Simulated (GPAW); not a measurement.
System: Co₃W (space group Pm-3m).

Computed with GPAW 26.7.0: PAW DFT in plane waves, on a grid or in atomic orbitals, collinear spins; energies at scaled volumes of the given cell, shape and fractions fixed, counted from the fit's minimum, third-order Birch-Murnaghan fit. All runs: collinear spin.

| setting | value |
| --- | --- |
| occupations | Fermi–Dirac |
| smearing width | 0.05 eV |
| wave cutoff | 600 eV |

Settings that differ: PBEsol: k mesh 8×8×8, potentials PAW-data-sets-made-by gpaw-setup-for-the-functional; LDA: k mesh 6×6×6, potentials GPAW-PAW-data-sets-(gpaw-data-1.2.1).

Describe the result: the energy against volume, with one curve for each functional. The cases: PBEsol; LDA.

The fitted equilibrium volumes, smallest first, are LDA 10.933, PBEsol 11.247 Å³/atom. The fitted bulk moduli, smallest first, are PBEsol 304.2, LDA 329.6 GPa.

PBEsol:
| volume (Å³/atom) | energy (meV/atom) |
| --- | --- |
| 10.66 | 31.50 |
| 10.89 | 11.29 |
| 11.12 | 1.42 |
| 11.35 | 0.83 |
| 11.57 | 8.47 |
| 11.80 | 23.60 |
| 12.03 | 45.44 |

LDA:
| volume (Å³/atom) | energy (meV/atom) |
| --- | --- |
| 10.66 | 7.08 |
| 10.89 | 0.23 |
| 11.12 | 3.11 |
| 11.35 | 14.85 |
| 11.57 | 34.59 |
| 11.80 | 61.30 |
| 12.03 | 94.14 |

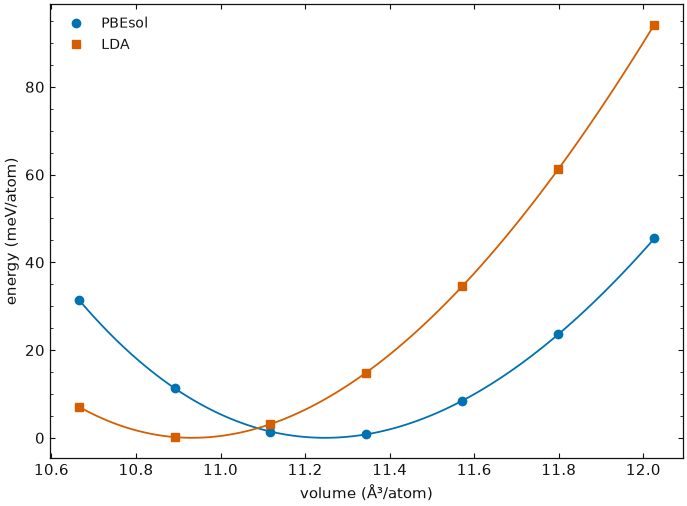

Wall time of the runs with 4 atoms in the input: LDA equation of state, 7.9 min; PBEsol equation of state, 12 min. They ran on one thread of Arm Neoverse V2. This isn't a like-for-like benchmark. The hosts were shared, so the times are rough.
